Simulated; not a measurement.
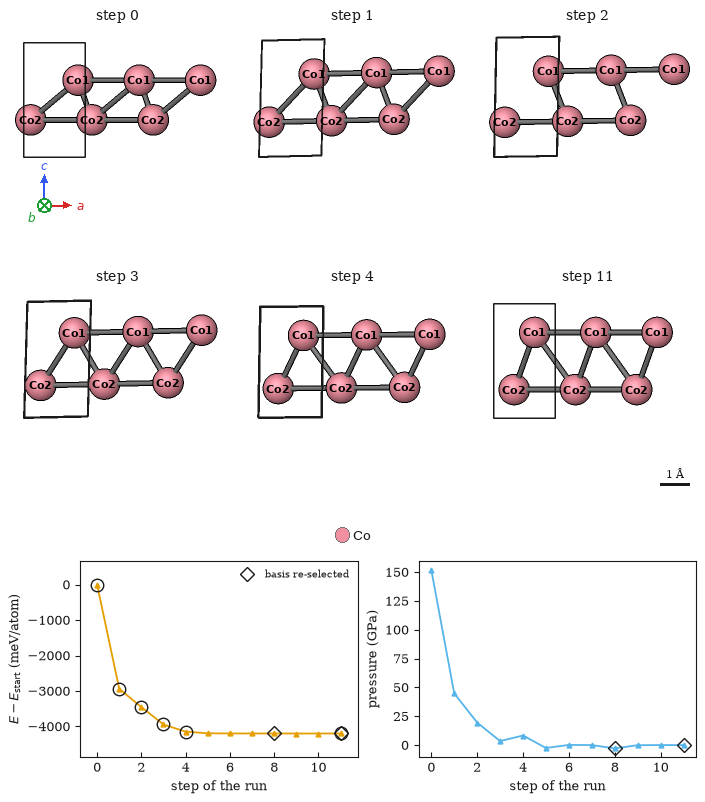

Frames of a relaxation of a crystal of Co (set up in P-1), marked on the history of the run. A ball-and-stick model of the cell of the calculation, reduced to other axes, repeated 3 × 1 × 1 with one cell outlined, seen along the b axis. Lengths and directions refer to the drawn axes.

Case: all atoms moved at random, sigma 0.4 Å for each component; relaxed back.

The calculation used an electronic-structure code, DFT PBEsol, scalar-relativistic, plane waves, PAW. (plane-wave cutoff 420 eV; k-point mesh 18 × 18 × 8; occupations gaussian; smearing width 0.15 eV; collinear spin; cell and atoms relaxed; force threshold 0.01 eV/Å; at most 80 steps)

Describe the path.

Answer. Over 9 accepted moves (11 points after the start) the energy falls by 4199 meV per atom. The largest force component goes from 35 to under 0.0001 eV/Å. The pressure goes from 152.07 to −0.03 GPa. At 2 points the geometry stayed and the basis and grid were re-selected for the new cell (energy shift of 0.2 meV per atom at most each time). The largest moves relative to the cell, 0.56 Å, are those of Co1 and Co2. Co1 goes along [−3 −1 1]. The drawn cell changes at constant volume: a = b unchanged at 2.456 Å, c 3.969 → 3.971 Å (0.0 %). Among the contacts that change: Co1–Co2 1.468 → 2.440 Å, Co1–Co2 (another image) 3.355 → 2.440 Å, Co1–Co2 (another image) 3.258 → 2.440 Å, Co1–Co2 (another image) 2.638 → 2.440 Å. New near contacts form, among them: Co1–Co2 (3.26 → 2.44 Å), Co1–Co2 (3.36 → 2.44 Å). The space group (tolerance 0.01 Å) goes from P-1 (No. 2) to P6_3/mmc (No. 194). Energy changes below include the shifts from bases selected anew. From step 0 to 1: Co atoms move most (0.14 Å), volume +4.1 %, energy −2938 meV per atom. From step 1 to 2: Co atoms move most (0.04 Å), volume +3.1 %, energy −517 meV per atom. From step 2 to 3: Co atoms move most (0.20 Å), volume −2.2 %, energy −490 meV per atom. From step 3 to 4: Co atoms move most (0.16 Å), volume −5.9 %, energy −203 meV per atom. From step 4 to 11: Co atoms move most (0.08 Å), volume +1.2 %, energy −51.8 meV per atom.

Run time: the PBEsol cell relaxation behind this (2 atoms in its input) took 9.9 min on 2 threads of Arm Neoverse V2, with a peak memory of 1.2 GiB. Command: `dft run input.yaml --threads 2 --pin off --max-ram 5120MiB --backend cpu --events-out ev --progress --plain --runs-dir out`. The host was shared with other jobs. The program was a development build.
